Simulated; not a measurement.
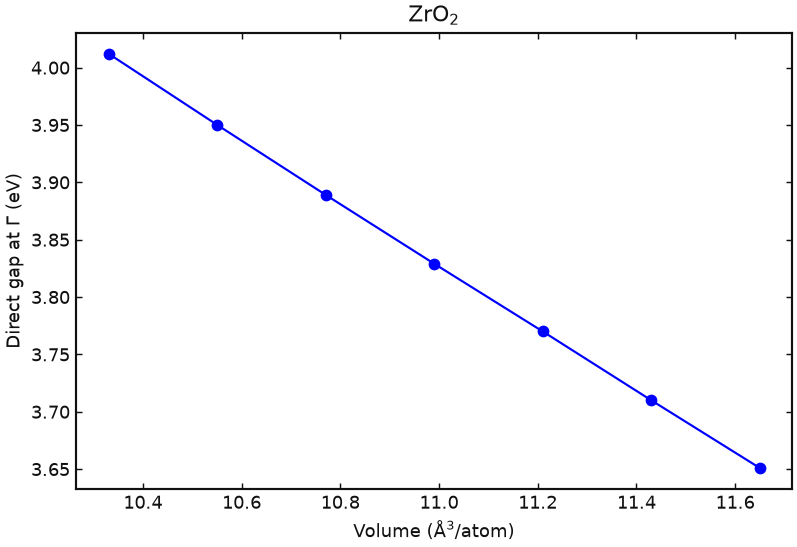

Direct gap at Γ.

System: fluorite-type ZrO2, space group Fm-3m (No. 225), 3 atoms in the primitive cell. The cell is scaled uniformly. PBEsol, built-in PAW, no spin polarisation, no spin-orbit coupling, 9×9×9 k mesh, 420 eV cutoff, Fermi-Dirac smearing of 0.05 eV.

### How does this gap move from 10.33 Å³/atom to 11.65 Å³/atom?

Γ falls by 0.36 eV.

### What is the deformation potential dE/d ln V?

A straight line against ln V has a slope of −3.0 eV at Γ.

The values:
```csv
volume,Γ (eV)
10.33 Å³/atom,4.01
10.55 Å³/atom,3.95
10.77 Å³/atom,3.89
10.99 Å³/atom,3.83
11.21 Å³/atom,3.77
11.43 Å³/atom,3.71
11.65 Å³/atom,3.65
```

The smallest gap on the k mesh is 3.50, 3.45, 3.39, 3.34, 3.28, 3.23 and 3.18 eV in turn; it lies up to 0.51 eV under the lowest value plotted. The PAW data sets were made with another functional. LDA, GGA and most meta-GGA functionals understate gaps. The usual form of ZrO2 is monoclinic (baddeleyite). A mesh with an odd division misses points of the zone boundary, where a smaller gap can lie.

Wall-clock times with 3 atoms in the input: PBEsol single point (6 runs), 1.1 to 1.9 s each on one thread of Intel Xeon at 2.3 GHz; PBEsol band structure, 1.6 s on 2 threads of Arm Neoverse V1. The times give a sense of scale, and aren't a controlled comparison. The hosts were shared, and the program was a development build.
